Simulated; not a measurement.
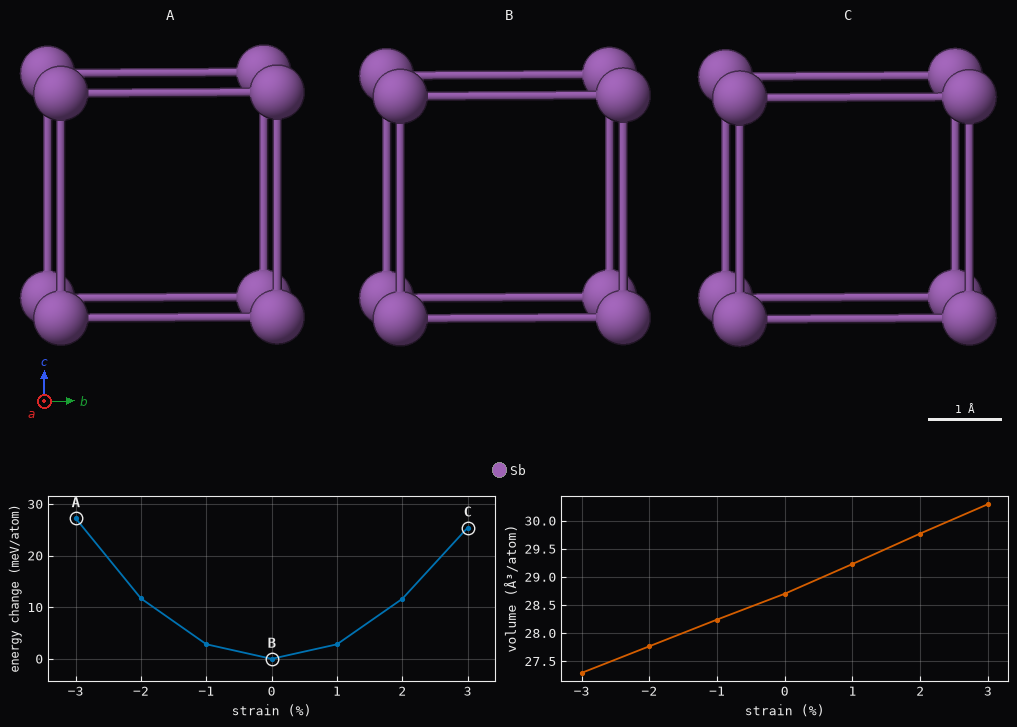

Members of a series of calculations on solid Sb (set up in Pm-3m), marked on the first curve. Style: ball-and-stick. Shown: the cell of the calculation, from a free direction.

The calculation used an electronic-structure code, DFT PBEsol, scalar-relativistic, plane waves, PAW. Set-up: plane-wave cutoff 420 eV; k-point mesh 18 × 18 × 18; occupations gaussian; smearing width 0.1 eV; no spin polarisation.

**Describe the series.**

Biaxial strain in the a–b plane, c and atoms relaxed. A (strain −3.0 %): energy change 27.2 meV/atom, volume 27.29 Å³ per atom. B (strain 0.0 %): energy change 0.0 meV/atom, volume 28.70 Å³ per atom. C (strain 3.0 %): energy change 25.4 meV/atom, volume 30.30 Å³ per atom. The rest compares A with C. The volume changes by +11.0 %, with a = b 2.970 → 3.154 Å (+6.2 %), c 3.094 → 3.046 Å (−1.6 %). Among the bonded contacts that change: Sb–Sb 2.970 → 3.154 Å, Sb–Sb 3.094 → 3.046 Å.

Wall-clock times, where recorded: PBEsol single point, 3.8 s on one thread of Arm Neoverse V2; PBEsol cell relaxation (6 runs), 41 to 53 s each on one thread of Intel Xeon Platinum 8259CL (Skylake/Cascade Lake). This isn't a like-for-like benchmark. The hosts were shared, and the program was a development build.
